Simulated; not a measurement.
ZrS: several calculations on one system

**1. Relaxation**

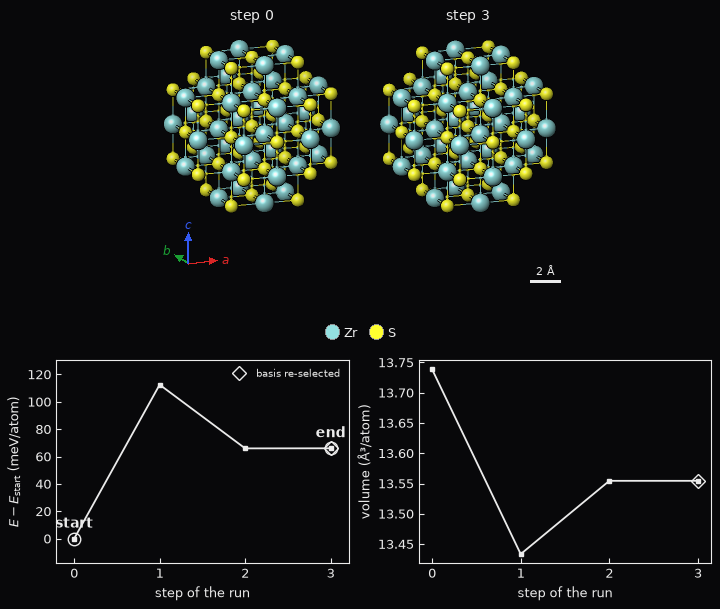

First and last geometry of a relaxation of a crystal of ZrS (set up in Fm-3m), with the history of the run. Style: ball-and-stick. Shown: the conventional cell (4 times the calculation's cell), slightly off an axis. Lengths and directions refer to the drawn axes.

Case: relaxed at 60 GPa.

These are results of an electronic-structure code, DFT PBEsol, scalar-relativistic, plane waves, PAW, not measurements. Settings: plane-wave cutoff 420 eV; k-point mesh 16 × 16 × 16; occupations gaussian; smearing width 0.1 eV; target pressure 60 GPa; no spin polarisation; cell and atoms relaxed; force threshold 0.008 eV/Å; at most 50 steps.

Q: What do the curves and the structures tell?

A: It converged. Over 2 accepted moves (3 points after the start) the energy rises by 66.0 meV per atom. With the target pressure of 60 GPa, the enthalpy E + pV changes by −3.0 meV per atom. All forces vanish by symmetry, so only the cell relaxes. Pressure: 54.95 GPa at the start and 59.94 GPa at the end. At 1 point the geometry stayed and the basis and grid were re-selected for the new cell (energy shift of 0.1 meV per atom at most each time). The atoms keep their places relative to the cell (all moves are under 0.005 Å). Cell: a = b = c 4.790 → 4.769 Å (−0.4 %). Volume −1.3 %. Among the contacts that change: Zr–Zr 3.387 → 3.372 Å, S–Zr 2.395 → 2.384 Å. The space group stays Fm-3m (No. 225).

**2. Relaxation**

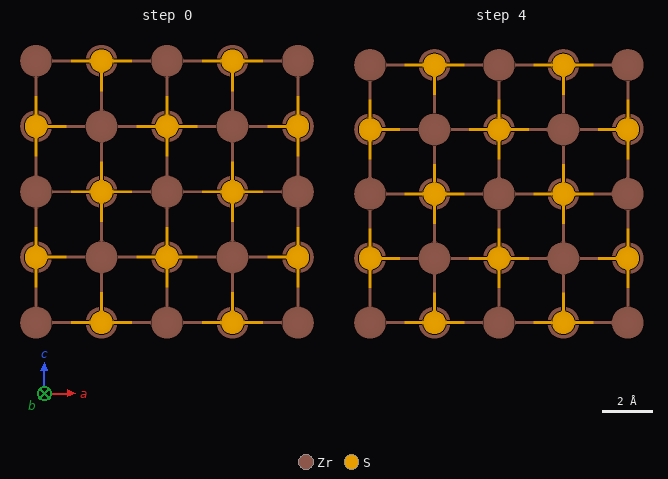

The structure of solid ZrS (set up in Fm-3m) before (left) and after (right) a relaxation, at one scale.

Style: ball-and-stick. Shown: the conventional cell (4 times the calculation's cell), repeated 2 × 1 × 2 with one cell outlined, along the b axis. Lengths and directions refer to the drawn axes.

Level of theory: DFT PBEsol, scalar-relativistic, plane waves, PAW.

Input
```yaml
crystal:
  lattice:
    - [0.0, 2.625, 2.625]
    - [2.625, 0.0, 2.625]
    - [2.625, 2.625, 0.0]
  atoms:
    - { symbol: Zr, position: [0.0, 0.0, 0.0] }
    - { symbol: S, position: [0.5, 0.5, 0.5] }
basis:
  ecutwfc: 420
kpoints:
  mp_grid: { grid: [14, 14, 14] }
hamiltonian:
  xc: pbesol
scf:
  occupations: { method: gaussian, width: 0.1 }
output:
  forces: true
  stress: true
  eigenvalues: true
relax:
  adjacent_minimum: "off"
  f_tol: 0.005
  max_steps: 80
  cell: { stress_tol: 0.05 }
```

Command:
```bash
dft run input.yaml --threads 1 --pin off --max-ram 2560MiB --backend cpu --events-out ev --progress --plain --runs-dir out
```

### What changed between the two?

No atom moves by more than 0.005 Å relative to the cell. The volume changes by −4.7 %, with a = b = c 5.250 → 5.166 Å (−1.6 %). Some distances before and after: Zr1–S2 2.625 → 2.583 Å. The space group stays Fm-3m (No. 225). After 3 accepted moves (4 points after the start) the energy has fallen by 35.8 meV per cell of the calculation. All forces vanish by symmetry, so only the cell relaxes. The pressure goes from −6.43 to −0.01 GPa. The SCF was repeated once at an unchanged geometry on a basis and grid sized afresh for the cell, which shifted the energy by 0.2 meV per cell of the calculation at most.

**3. Series**

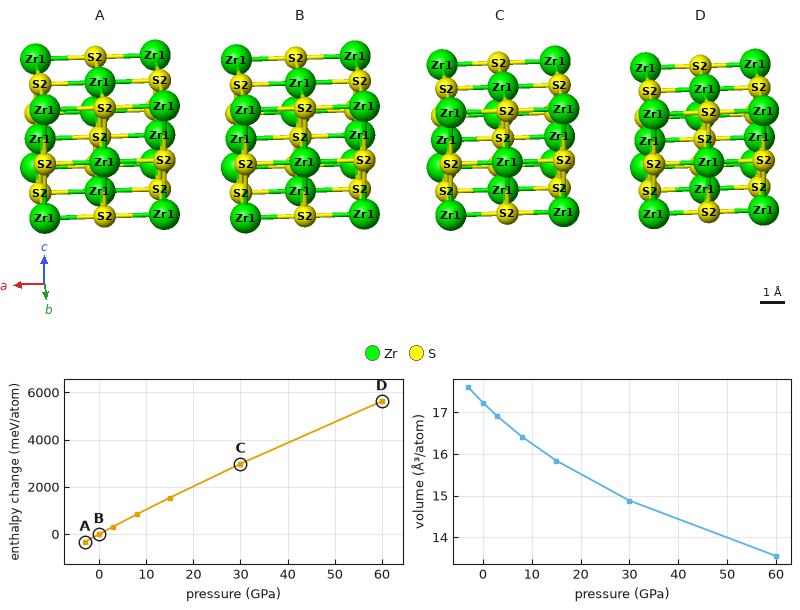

Members of a series of calculations on crystalline ZrS (set up in Fm-3m), marked on the first curve. A ball-and-stick model of the conventional cell (4 times the calculation's cell), seen from a free direction. Lengths and directions refer to the drawn axes.

These are results of DFT PBEsol, scalar-relativistic, plane waves, PAW, not measurements. (plane-wave cutoff 420 eV; occupations gaussian; smearing width 0.1 eV; no spin polarisation) The k-mesh is chosen for each cell (14×14×14, 16×16×16).

**Describe the series.**

The structure is relaxed at several pressures. A (pressure −3.0 GPa): enthalpy change −326 meV/atom, volume 17.60 Å³ per atom. B (pressure 0.0 GPa): enthalpy change 0.0 meV/atom, volume 17.23 Å³ per atom. C (pressure 30.0 GPa): enthalpy change 2979 meV/atom, volume 14.88 Å³ per atom. D (pressure 60.0 GPa): enthalpy change 5628 meV/atom, volume 13.55 Å³ per atom. The rest compares A with D. The drawn cell changes as follows: a = b = c 5.203 → 4.769 Å (−8.3 %); the volume changes by −23.0 %. Some distances before and after: S–Zr 2.601 → 2.384 Å.

Time and hardware: 7 of the runs behind this (inputs of 2 atoms) took 8.6 to 41 s of wall time each (median 29 s), on one thread of Intel Xeon 6975P-C (Granite Rapids) or Intel Xeon at 2.5 GHz (Skylake/Cascade Lake). Among them: PBEsol cell relaxation, 8.6 s. The hosts were shared, so the times are rough. The program was a development build.
